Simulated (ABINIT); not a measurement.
Consider ZrSnTe.

The calculation's input:

```
# Pseudopotentials
pp_dirpath "./"
pseudos "Te.GGA_PBE-JTH.xml, Sn.GGA_PBE-JTH.xml, Zr.GGA_PBE-JTH.xml"

# Structure
acell 7.7423577123 7.7423577123 16.6028249119
rprim
     1.0000000000     0.0000000000     0.0000000000
     0.0000000000     1.0000000000     0.0000000000
     0.0000000000     0.0000000000     1.0000000000
ntypat 3
znucl 52 50 40
natom 6
typat 1 1 2 2 3 3
xred
     0.0126500000     0.4931240000     0.3801820000
     0.5038590000     0.0005510000     0.6218330000
     0.5004430000     0.5035520000    -0.0008450000
     0.0115960000     0.0043670000     0.0025630000
    -0.0103500000     0.4952830000     0.7316080000
     0.4975290000     0.0129400000     0.2690670000
chkprim 0
chksymtnons 0
tolsym 1.0e-6

# Plane-wave basis
ecut 22.0
pawecutdg 44.0
pawxcdev 0

# k points
kptopt 1
ngkpt 7 7 3
nshiftk 1
shiftk 0.0 0.0 0.0

# Exchange and correlation
ixc -116133

# Bands and occupations
nband 39
occopt 3
tsmear 0.00183747

# SCF cycle
nstep 100
tolvrs 1.0e-9

# Output
iomode 3
prtwf 0
prteig 0
prtebands 0
enunit 1
prtden 1
prtvha 1
prtvclmb 1
prtpot 1
```

Launched as:

```sh
mpirun --bind-to none -np 4 abinit run.abi > log 2>&1
```

Below, planes, directions and counts refer to the conventional cell (a = 4.10 Å, b = 4.10 Å, c = 8.79 Å, α = 90.00°, β = 90.00°, γ = 90.00°).

Space group P1; a cell that goes back to a database of computed crystals (as listed there, or changed since), not necessarily the ambient phase; not relaxed (largest force 0.7 eV/Å); computed pressure about −3 GPa in this cell.

Computed with Kohn-Sham DFT of a periodic cell, PBEsol, JTH PAW PBE v2.0 (ABINIT 10.8.3).

> What can the converged valence pseudo-density tell about the bonding?

Zr–Te (3.09 Å): ρ is about 0.26 e/Å³ halfway.

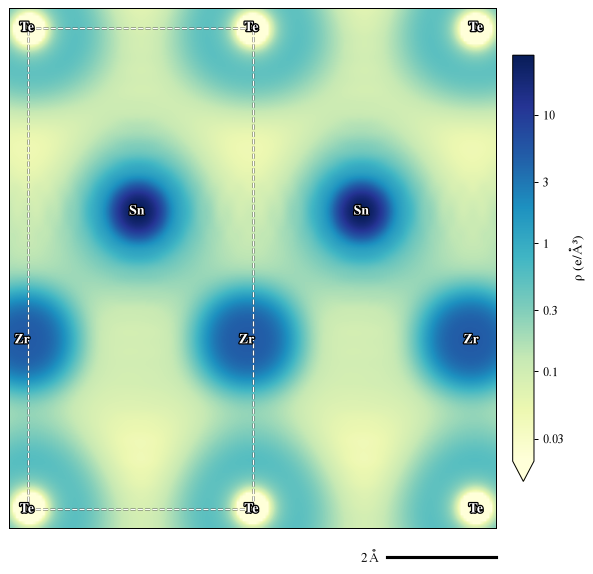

Computed valence pseudo-density on the (010) plane of the conventional cell. 

In a PAW calculation such maps are meaningful between the atoms, not at the nuclei.

Timing: the PBEsol single point behind this (6 atoms in its input) took 3 min of wall time on 4 MPI ranks of Arm Neoverse V2. The host was shared with other jobs.
